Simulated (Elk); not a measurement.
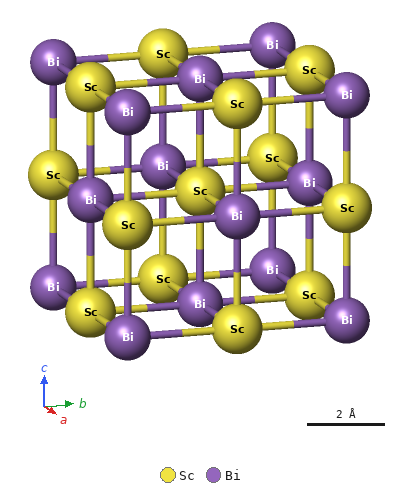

Fig. 1: The input geometry (ball-and-stick view of the cell 4 times as large as that of the calculation, set on its symmetry axes, seen slightly off an axis). An atom can appear more than once, as a periodic image. Near neighbours in the periodic cell (some may lie outside the picture): Sc has 6 Bi at 3.01 Å; Bi has 6 Sc at 3.01 Å.

Run report: ScBi, density-of-states calculation

System: ScBi (2 atoms in the cell).
Method: DFT, LDA (Perdew-Wang), all-electron APW+lo, core hole, Dirac cores, scalar-relativistic bands, no spin polarisation (Elk 11.2.3 (patched build)).

The structure derives from a Materials Project entry. It belongs to a series of runs on one base structure; here: hole of 0.5 electron in 3d5/2 of atom 2 (Bi).

Input (elk.in):
```
tasks
  0
  10

xctype
  3

rgkmax
  7.0

gmaxvr
  12.0

lmaxapw
  8

lmaxo
  6

lmaxi
  3

nrmtscf
  1.5

nempty
  10

epspot
  1e-06

epsengy
  1e-05

maxscl
  120

lradstp
  4

swidth
  0.003

sppath
  './'

avec
  0.00000000000 5.69203899136 5.69203899136
  5.69203899136 0.00000000000 5.69203899136
  5.69203899136 5.69203899136 0.00000000000

atoms
  2
  'Sc.in'
  1
  0.500000000000 0.500000000000 0.500000000000   0.000 0.000 0.000
  'Bi_h1.in'
  1
  0.000000000000 0.000000000000 0.000000000000   0.000 0.000 0.000

ngridk
  7 7 7

wplot
  150 100 1
  -0.45 0.75
```

Species file Sc.in:
```
 'Sc'                                       : spsymb
 'scandium'                                 : spname
  -21.0000                                  : spzn
   81949.61073                              : spmass
  0.436436E-06    2.4900    47.5162    500    : rminsp, rmt, rmaxsp, nrmt
   9                                        : nstsp
   1   0   1   2.00000  T                   : nsp, lsp, ksp, occsp, spcore
   2   0   1   2.00000  T
   2   1   1   2.00000  T
   2   1   2   4.00000  T
   3   0   1   2.00000  F
   3   1   1   2.00000  F
   3   1   2   4.00000  F
   3   2   2   1.00000  F
   4   0   1   2.00000  F
   1                                        : apword
    0.1500   0  F                           : apwe0, apwdm, apwve
   0                                        : nlx
   5                                        : nlorb
   0   2                                    : lorbl, lorbord
    0.1500   0  F                           : lorbe0, lorbdm, lorbve
    0.1500   1  F
   1   2                                    : lorbl, lorbord
    0.1500   0  F                           : lorbe0, lorbdm, lorbve
    0.1500   1  F
   2   2                                    : lorbl, lorbord
    0.1500   0  F                           : lorbe0, lorbdm, lorbve
    0.1500   1  F
   0   2                                    : lorbl, lorbord
    0.1500   0  F                           : lorbe0, lorbdm, lorbve
   -2.0100   0  T
   1   2                                    : lorbl, lorbord
    0.1500   0  F                           : lorbe0, lorbdm, lorbve
   -1.2267   0  T
```

Run as:
```bash
OMP_NUM_THREADS=1 elk
```

Standard output:
```
┌─────────────────────────────────┐
│ Elk code version 11.2.3 started │
└─────────────────────────────────┘

┌──────────────────┐
│ Current task : 0 │
└──────────────────┘

Info(findsymcrys): atomic basis shift (lattice) :
  0.5000000000      0.5000000000      0.5000000000
See GEOMETRY.OUT for new atomic positions

Warning(gndstate): core states of species 2 leak from the muffin-tin :   0.3140532532E-03

┌───────────────────┐
│ Current task : 10 │
└───────────────────┘

Info(writedos):
 Total density of states written to TDOS.OUT

 Partial density of states written to PDOS_Sss_Aaaaa.OUT
 for all species and atoms

 Spin-quantisation axis :    0.000000000       0.000000000       1.000000000

 Eigenvalues of a random matrix symmetrised with the site
 symmetries in the Yₗₘ basis written to ELMIREP.OUT for all
 species and atoms. Degenerate eigenvalues correspond to
 irreducible representations of each site symmetry group

 Interstitial density of states written to IDOS.OUT

 Fermi energy is at zero in plots

 DOS units are states/Hartree/unit cell

┌──────────────────┐
│ Elk code stopped │
└──────────────────┘
```

INFO.OUT (set-up, first and last loops):
```
┌─────────────────────────┐
│ Elk code version 11.2.3 │
└─────────────────────────┘

All units are atomic (Hartree, Bohr, etc.)

┌─────────────────────────────────────────────────┐
│ Ground-state run starting from atomic densities │
└─────────────────────────────────────────────────┘

Lattice vectors :
   0.000000000       5.692038991       5.692038991
   5.692038991       0.000000000       5.692038991
   5.692038991       5.692038991       0.000000000

Reciprocal lattice vectors :
 -0.5519274654      0.5519274654      0.5519274654
  0.5519274654     -0.5519274654      0.5519274654
  0.5519274654      0.5519274654     -0.5519274654

Unit cell volume      :    368.8362475
Brillouin zone volume :   0.6725212479

Muffin-tin inner radius fraction :   0.1000000000E-01

Nuclei treated as point charges

Species : 1 (Sc)
 parameters loaded from : Sc.in
 name : scandium
 nuclear charge    :   -21.00000000
 electronic charge :    21.00000000
 atomic mass :    81949.61073
 muffin-tin radius :    2.490000000
 number of radial points in muffin-tin :    749
 inner part over the whole radius :   0.9957243621E-02
 number on inner part of muffin-tin    :    533
 approximate nuclear radius :   0.6711386133E-04
 number of mesh points to nuclear radius :    256
 atomic positions (lattice), magnetic fields (Cartesian) :
  1 :   0.00000000  0.00000000  0.00000000    0.00000000  0.00000000  0.00000000

Species : 2 (Bi_h1)
 parameters loaded from : Bi_h1.in
 name : bismuth
 nuclear charge    :   -83.00000000
 electronic charge :    83.00000000
 atomic mass :    380947.9285
 muffin-tin radius :    2.910000000
 number of radial points in muffin-tin :   1049
 inner part over the whole radius :   0.9869779406E-02
 number on inner part of muffin-tin    :    761
 approximate nuclear radius :   0.1052171418E-03
 number of mesh points to nuclear radius :    411
 atomic positions (lattice), magnetic fields (Cartesian) :
  1 :   0.50000000  0.50000000  0.50000000    0.00000000  0.00000000  0.00000000

Total number of atoms per unit cell :    2
Total muffin-tin volume :    167.8884707
 ratio of muffin-tin to unit cell volume :   0.4551843043

Spin treatment :
 spin-unpolarised

Number of Bravais lattice symmetries :   48
Number of crystal symmetries         :   48
Crystal has inversion symmetry
Real symmetric eigensolver will be used

k-point grid :      7     7     7
k-point offset :    0.000000000       0.000000000       0.000000000
k-point set is reduced with full crystal symmetry group
Total number of k-points :       20

Muffin-tin radius times maximum |G+k| :    7.000000000
 using average radius
Maximum |G+k| for APW functions       :    2.592592593
Maximum (1/2)|G+k|²                   :    3.360768176
Maximum |G| for potential and density :    12.00000000
Constant for pseudocharge density :    9
 order of it for each species :   16  16
 order of it for pair densities of each species (exact exchange by exxq0 0: 16) :    8  11
Radial integration step length :    4

G-vector grid sizes :     32    32    32
Number of G-vectors :    10849

Maximum angular momentum used for
 APW functions            :    8
 outer part of muffin-tin :    6
 inner part of muffin-tin :    3

Total nuclear charge    :   -104.0000000
Total core charge       :    77.50000000
Total valence charge    :    26.50000000
Total excess charge     :    0.000000000
Total electronic charge :    104.0000000

Effective Wigner radius, rₛ :   0.9460277637

Number of empty states         :     20
Total number of valence states :     34
Total number of core states    :     78

Third-order local-orbitals added for an l without core states : T
Total number of local-orbitals :     33

Exchange-correlation functional :      3     0     0
 Perdew-Wang/Ceperley-Alder, Phys. Rev. B 45, 13244 (1992)
 gradient requirement :    0
 local density approximation (LDA)

Smearing type :    3
 Fermi-Dirac
Smearing width :   0.3000000000E-02
Effective electronic temperature (K) :    947.3250744

Mixing type :    3
 Broyden mixing, J. Phys. A: Math. Gen. 17, L317 (1984)

Kohn-Sham potential initialised from atomic data

┌──────────────────────────────┐
│ Self-consistent loop started │
└──────────────────────────────┘

┌─────────────────┐
│ Loop number : 1 │
└─────────────────┘

Energies :
 Fermi                       :     0.14524131324266
 sum of occupied eigenvalues :     -13833.252866973
 electron kinetic            :      25947.145996646
 core electron kinetic       :      25733.796447207
 Coulomb                     :     -47810.898381473
 Coulomb potential           :     -39212.115295006
 nuclear-nuclear             :     -1642.9019504188
 electron-nuclear            :     -53150.612587793
 Hartree                     :      6982.6161567393
 Madelung                    :     -28204.840733970
 xc potential                :     -568.28356861376
 exchange                    :     -412.05826350378
 correlation                 :     -10.419368376723
 electron entropic           :    -0.96371959566301E-03
 total energy                :     -22286.230980427

Charges :
 core                        :    77.50000000
 valence                     :    26.50000000
 interstitial                :    3.012072832
 muffin-tins (core leakage)
  species : 1 (Sc)
   atom 1                    :    19.11650594     ( -0.7591742595E-06)
  species : 2 (Bi_h1)
   atom 1                    :    81.87142122     (  0.3266529321E-03)
 total in muffin-tins        :    100.9879272
 total calculated charge     :    103.9995330
 total charge                :    104.0000000
 error                       :   0.4669704944E-03

┌─────────────────┐
│ Loop number : 2 │
└─────────────────┘

Energies :
 Fermi                       :     0.14601926226446
 sum of occupied eigenvalues :     -13833.183254826
 electron kinetic            :      25947.227238014
 core electron kinetic       :      25733.846593703
 Coulomb                     :     -47810.938715073
 Coulomb potential           :     -39212.134350467
 nuclear-nuclear             :     -1642.9019504188
 electron-nuclear            :     -53150.675597473
 Hartree                     :      6982.6388328185
 Madelung                    :     -28204.871539840
 xc potential                :     -568.27614237319
 exchange                    :     -412.06042269294
 correlation                 :     -10.419429039686
 electron entropic           :    -0.96544898249175E-03
 total energy                :     -22286.192294241

Charges :
 core                        :    77.50000000
 valence                     :    26.50000000
 interstitial                :    3.011476051
 muffin-tins (core leakage)
  species : 1 (Sc)
   atom 1                    :    19.11947694     ( -0.7591753128E-06)
  species : 2 (Bi_h1)
   atom 1                    :    81.86904701     (  0.3265119128E-03)
 total in muffin-tins        :    100.9885239
 total calculated charge     :    103.9995332
 total charge                :    104.0000000
 error                       :   0.4668232971E-03

RMS change in Kohn-Sham potential (target) :   0.3623788855E-01 (  0.1000000000E-05)
Absolute change in total energy (target)   :   0.3868618606E-01 (  0.1000000000E-04)

[... loops left out ...]

┌──────────────────┐
│ Loop number : 16 │
└──────────────────┘

Energies :
 Fermi                       :     0.25057481634583
 sum of occupied eigenvalues :     -13823.512744556
 electron kinetic            :      25949.727352534
 core electron kinetic       :      25734.969497560
 Coulomb                     :     -47812.985547364
 Coulomb potential           :     -39212.332061325
 nuclear-nuclear             :     -1642.9019504188
 electron-nuclear            :     -53154.651156150
 Hartree                     :      6984.5675592046
 Madelung                    :     -28206.819516702
 xc potential                :     -560.90803576527
 exchange                    :     -412.16258627982
 correlation                 :     -10.422183593590
 electron entropic           :    -0.10390426539799E-02
 total energy                :     -22285.844003746

Charges :
 core                        :    77.50000000
 valence                     :    26.50000000
 interstitial                :    2.989378036
 muffin-tins (core leakage)
  species : 1 (Sc)
   atom 1                    :    19.22427439     ( -0.7592012299E-06)
  species : 2 (Bi_h1)
   atom 1                    :    81.78634757     (  0.3140532545E-03)
 total in muffin-tins        :    101.0106220
 total calculated charge     :    103.9995482
 total charge                :    104.0000000
 error                       :   0.4517648642E-03

RMS change in Kohn-Sham potential (target) :   0.7434871692E-08 (  0.1000000000E-05)
Absolute change in total energy (target)   :   0.3033703251E-05 (  0.1000000000E-04)

Convergence targets achieved

┌──────────────────┐
│ Loop number : 17 │
└──────────────────┘

Energies :
 Fermi                       :     0.25057481866262
 sum of occupied eigenvalues :     -13823.512744439
 electron kinetic            :      25949.727352627
 core electron kinetic       :      25734.969497576
 Coulomb                     :     -47812.985547355
 Coulomb potential           :     -39212.332061335
 nuclear-nuclear             :     -1642.9019504188
 electron-nuclear            :     -53154.651156160
 Hartree                     :      6984.5675592231
 Madelung                    :     -28206.819516688
 xc potential                :     -560.90803573027
 exchange                    :     -412.16258628008
 correlation                 :     -10.422183593651
 electron entropic           :    -0.10390426546821E-02
 total energy                :     -22285.844003645

Charges :
 core                        :    77.50000000
 valence                     :    26.50000000
 interstitial                :    2.989378035
 muffin-tins (core leakage)
  species : 1 (Sc)
   atom 1                    :    19.22427439     ( -0.7592004856E-06)
  species : 2 (Bi_h1)
   atom 1                    :    81.78634758     (  0.3140532532E-03)
 total in muffin-tins        :    101.0106220
 total calculated charge     :    103.9995482
 total charge                :    104.0000000
 error                       :   0.4517648618E-03

┌──────────────────────────────┐
│ Self-consistent loop stopped │
└──────────────────────────────┘

Warning : core states of species 2 leak from the muffin-tin :   0.3140532532E-03

Wrote STATE.OUT
```

File EVALCORE.OUT:
```
Species :    1 (Sc), atom :    1
 n =  1, l =  0, k =  1 :   -160.7155008
 n =  2, l =  0, k =  1 :   -16.96288835
 n =  2, l =  1, k =  1 :   -13.95545067
 n =  2, l =  1, k =  2 :   -13.78531797

Species :    2 (Bi_h1), atom :    1
 n =  1, l =  0, k =  1 :   -3325.478705
 n =  2, l =  0, k =  1 :   -598.1536708
 n =  2, l =  1, k =  1 :   -574.8732679
 n =  2, l =  1, k =  2 :   -489.6782634
 n =  3, l =  0, k =  1 :   -144.8136721
 n =  3, l =  1, k =  1 :   -134.3312655
 n =  3, l =  1, k =  2 :   -115.1687154
 n =  3, l =  2, k =  2 :   -98.02901935
 n =  3, l =  2, k =  3 :   -93.95534167
 n =  4, l =  0, k =  1 :   -33.13875713
 n =  4, l =  1, k =  1 :   -28.56375726
 n =  4, l =  1, k =  2 :   -23.80501085
 n =  4, l =  2, k =  2 :   -16.35657466
 n =  4, l =  2, k =  3 :   -15.46327268
 n =  4, l =  3, k =  3 :   -5.757314912
 n =  4, l =  3, k =  4 :   -5.546670778
 n =  5, l =  0, k =  1 :   -5.574664276
 n =  5, l =  1, k =  1 :   -3.967268529
 n =  5, l =  1, k =  2 :   -3.027940996
```

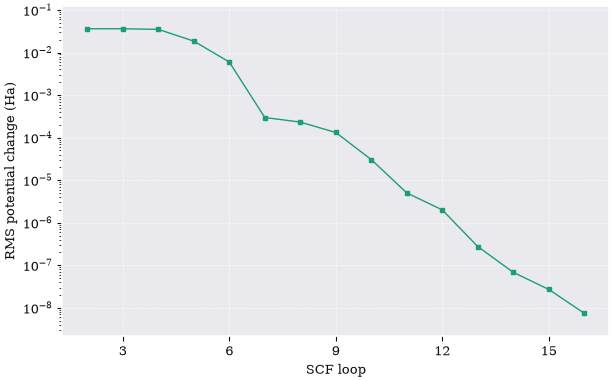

Fig. 2: Convergence of the self-consistent field: RMS potential change against the SCF loop. The residual falls at every step.

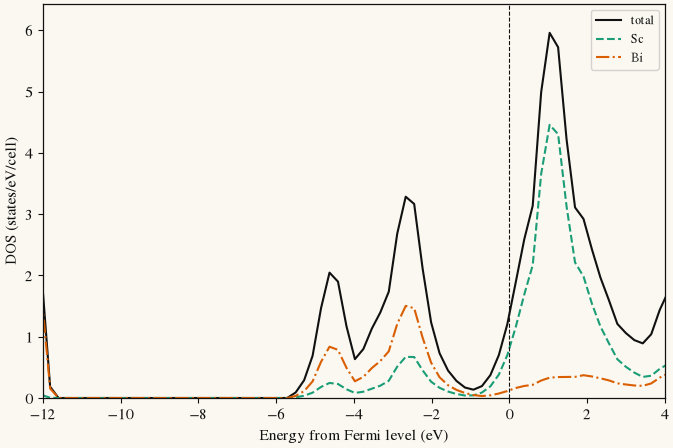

Fig. 3: Density of states (resolved by atom and angular momentum inside the muffin-tin spheres), with energies from the Fermi level.

Summary:

| quantity | value |
| --- | --- |
| outcome | converged |
| space group (tolerance 0.01 Å) | Fm-3m (225) |
| total energy | −22285.844004 hartree |
| Fermi energy | 0.250575 hartree |
| hardware | 1 thread of Arm Neoverse V1, 24 GiB of memory available, shared host |
| wall time | 14 s |
| peak memory | 0.05 GiB |

Remarks:

Warnings of the run: core states of species 2 leak from the muffin-tin. Spin–orbit coupling is left out, which matters for Bi.
